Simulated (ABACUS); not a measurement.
# Energy of In along an even scaling of the cell

System: In (Im-3m, 1 atom in the cell).
Method: Kohn-Sham DFT of a periodic cell, PBE, PseudoDojo NC SR 0.4.1 PBE standard, no spin polarisation (ABACUS 3.10.1).

The 7 runs differ only in the geometry, by an even scaling of the cell at fixed fractional positions. The structure derives from a Materials Project entry.

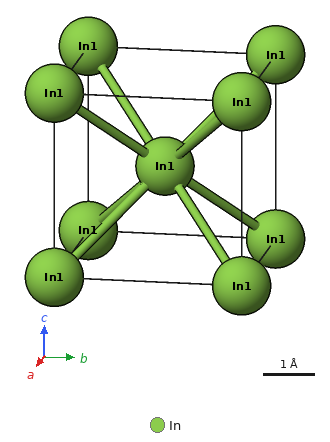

Figure 1. The structure of run 4 (ball-and-stick view of the cell 2 times as large as that of the calculation, set on its symmetry axes, seen slightly off an axis; atoms are numbered from 1 in the order of the input).

**Input of run 4**
```
INPUT_PARAMETERS
suffix              In
calculation         scf
basis_type          pw
pseudo_dir          ./
symmetry            1
dft_functional      pbe
ecutwfc             71
pseudo_rcut         10
nspin               1
nbands              11
ks_solver           dav
smearing_method     fd
smearing_sigma      0.00367493
scf_thr             1e-08
scf_nmax            100
mixing_type         broyden
mixing_beta         0.7
cal_force           1
cal_stress          1
kpar                4
```

**File STRU of run 4**
```
ATOMIC_SPECIES
In 114.8180 In.upf

LATTICE_CONSTANT
1.8897261246

LATTICE_VECTORS
-1.8825252400 1.8825252400 1.8825252400
1.8825252400 -1.8825252400 1.8825252400
1.8825252400 1.8825252400 -1.8825252400

ATOMIC_POSITIONS
Direct

In
0.0
1
0.0000000000 0.0000000000 0.0000000000 1 1 1
```

**File KPT of run 4**
```
K_POINTS
0
Gamma
10 10 10 0 0 0
```

Command:
```bash
OMP_NUM_THREADS=1 mpirun -np 4 abacus > log
```

Lattice vectors (Å) and fractional positions of run 4:
```
  -1.882525    1.882525    1.882525
   1.882525   -1.882525    1.882525
   1.882525    1.882525   -1.882525
In  0.000000  0.000000  0.000000
```

Run 6 differs from it as follows:
```diff
--1.8825252400 1.8825252400 1.8825252400
-1.8825252400 -1.8825252400 1.8825252400
-1.8825252400 1.8825252400 -1.8825252400
+-1.9072981498 1.9072981498 1.9072981498
+1.9072981498 -1.9072981498 1.9072981498
+1.9072981498 1.9072981498 -1.9072981498
```

**Results, with one run withheld**

```tsv
run	volume per atom (Å³)	free energy per atom, from the lowest run given (meV)	pressure (GPa)
1	25.085	32.15	4.39
2	25.618	19.41	3.30
3	26.152	10.09	2.36
4	26.686	3.80	1.51
5	27.220	0.19	0.74
6	27.753	?	?
7	28.287	0.00	−0.58
```

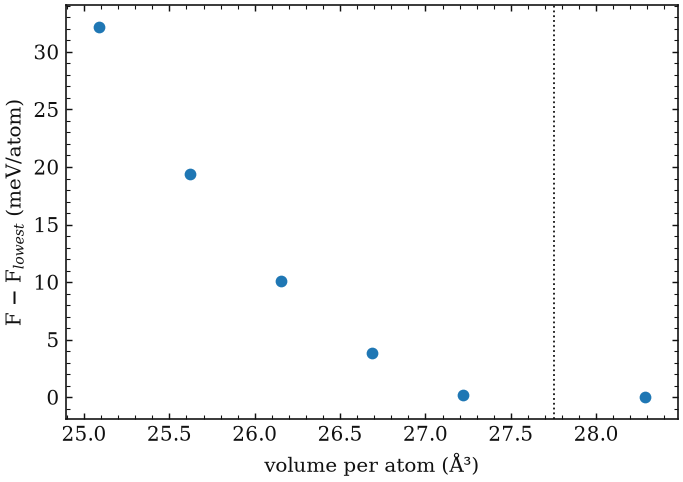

Figure 2. Free energy per atom of the runs given; the dotted line marks run 6.

Fit the runs given and predict run 6.

A cubic polynomial in V^(−2/3) (the Birch–Murnaghan form), fitted to the 6 runs given, misses them by at most 0.01 meV per atom. With x = V^(−2/3) − 0.11258 Å⁻², it reads F = 5.9543 + 3958.3 x + 5.7398e+05 x² + 2.4701e+06 x³ (meV per atom). At run 6 it gives −0.97 meV per atom, and the run itself gives −0.99. The slope of the fit gives a pressure −dF/dV of 0.02 GPa there, and the run prints 0.05 GPa. The fit has its minimum at 27.769 Å³ per atom, where V d²F/dV² gives 33.4 GPa: the bulk modulus at this level, since symmetry fixes the shape and the positions.

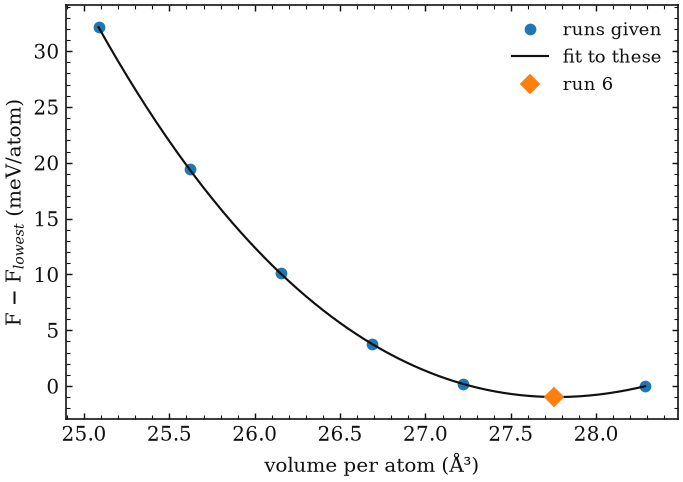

Figure 3. The fit and the withheld run.

**Some lines of the output (run 6)**
```
[...]
                          Volume (Bohr^3) = 187.289
                             Volume (A^3) = 27.7533
 E_Fermi        0.7167051020         9.7512731731
 E_Fermi        0.7109130813         9.6724686889
 E_Fermi        0.7100309034         9.6604660428
 E_Fermi        0.7094297333         9.6522867039
 E_Fermi        0.7094252250         9.6522253655
 E_KS(sigma->0) -132.9044214588      -1808.2574212332
 E_Fermi        0.7094248192         9.6522198438
 final etot is -1808.260008 eV
 EFERMI = 9.6522198438 eV
 TOTAL-PRESSURE: 0.465033 KBAR
 !FINAL_ETOT_IS -1808.2600080287147648 eV
```

Timing: 7 timed runs behind this (PBE equation of state) took 3.1 to 4.2 s of wall time each (median 3.5 s), on 4 MPI ranks of Intel Xeon 6975P-C (Granite Rapids). The hosts were shared with other jobs.
